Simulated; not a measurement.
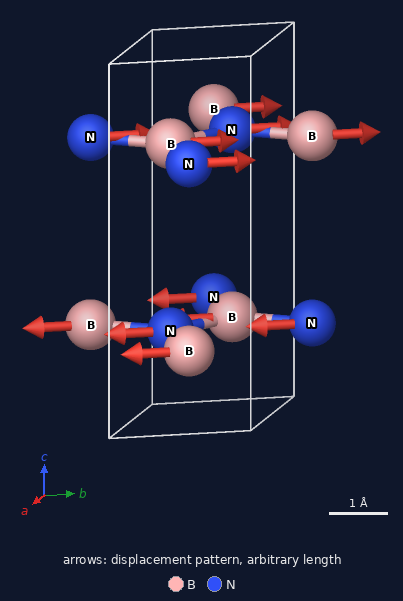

One vibrational mode of crystalline BN at the zone centre. Displacements are drawn as red arrows; their common scale and sign are arbitrary. A ball-and-stick model of the cell of the calculation, seen slightly off an axis.

Level of theory: DFT PBE, scalar-relativistic, plane waves, PAW.

Input
```yaml
crystal:
  lattice:
    - [2.5039917043, 0.0, 0.0]
    - [-1.2519958522, 2.1685204268, 0.0]
    - [0.0, 0.0, 6.6612]
  atoms:
    - { symbol: B, position: [0.3333333333, 0.6666666667, 0.25] }
    - { symbol: B, position: [0.6666666667, 0.3333333333, 0.75] }
    - { symbol: "N", position: [0.3333333333, 0.6666666667, 0.75] }
    - { symbol: "N", position: [0.6666666667, 0.3333333333, 0.25] }
basis:
  ecutwfc: 420
kpoints:
  mp_grid: { grid: [12, 12, 4] }
hamiltonian:
  xc: pbe
scf:
  occupations: { method: gaussian, width: 0.05 }
output:
  eigenvalues: true
phonons:
  method: fd
  supercell: [1, 1, 1]
  amplitude: 0.02
  eigenvectors: true
  dielectric: false
```

Launched with:
```bash
dft run input.yaml --threads 2 --pin off --max-ram 5120MiB --backend cpu --events-out ev --progress --plain --runs-dir out
```

Frequencies are those without the non-analytic (LO–TO) term.

Q: Describe the mode and give its frequency.

A: This is the E₂g mode (doubly degenerate; one member of the set is drawn) at 45 cm⁻¹, the lowest optical level, Raman-active by symmetry. All motion is along b; whole layers move rigidly against one another; the kinetic energy is shared as N 56 %, B 44 %.

Limits of the set-up: without a dispersion correction the spacing of layers or molecules that only dispersion holds together is unreliable.

Run time: the PBE phonon run behind this took 14 s of wall time on 2 threads of Intel Xeon Platinum 8488C (Sapphire Rapids), with a peak memory of 0.46 GiB. The host was shared, so the time is rough. The program was a development build.
